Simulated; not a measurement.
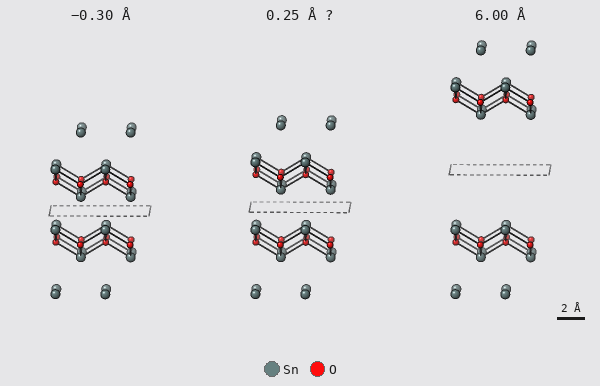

A scan of crystalline SnO (Pmmn): the crystal is pulled apart rigidly along the normal of the (0 0 1) plane of the conventional cell, at a cut between a plane of Sn below and one of Sn above, 2.64 Å apart. One cut stands in each cell, which starts 9.9 Å high; nothing is relaxed, and the dashed outline marks the cut. A ball-and-stick model of the layers on both sides of the cut, seen from the side, nearly along the cut plane.

The calculation used an electronic-structure code, DFT r2SCAN, scalar-relativistic, plane waves, PAW. Set-up: plane-wave cutoff 500 eV; k-point mesh 9 × 9 × 4; occupations gaussian; smearing width 0.03 eV; no spin polarisation. Energies (free energies at the smearing named) are counted from the relaxed crystal.

```tsv
opening (Å)	ΔE per area (J/m²)
−0.30	0.035
−0.15	0.007
0.00	0.000
0.25	?
0.50	0.038
0.75	0.066
1.00	0.094
1.50	0.140
2.00	0.174
3.00	0.209
4.50	0.222
6.00	0.223
```

Question: Fill in the missing row.

Answer: A straight line between the two neighbours gives 0.019 J/m². A cubic through the four nearest rows (−0.15, 0.00, 0.50, 0.75) gives, with Lagrange weights, (−0.3561)(0.007) + (0.8889)(0.000) + (0.6154)(0.038) + (−0.1481)(0.066) = 0.011 J/m². The calculation gives 0.012 J/m², so the cubic is 0.001 J/m² too low and the straight line 0.007 J/m² too high, as the curve bends upwards here.

The whole profile:

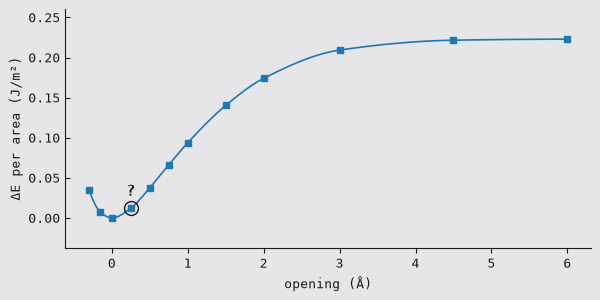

Limits of the set-up: without a dispersion correction the spacing of layers or molecules that only dispersion holds together is unreliable.

Cost: 12 of the runs behind this (r2SCAN single point; inputs of 8 atoms) needed 8.9 to 13 s of wall time each (median 11 s), on 2 threads of AMD EPYC 9R45 (Zen 5). Launch command: `dft run input.yaml --threads 2 --pin off --max-ram 5120MiB --backend cpu --events-out ev --progress --plain --runs-dir out`. The hosts were shared with other jobs. The program was a development build.
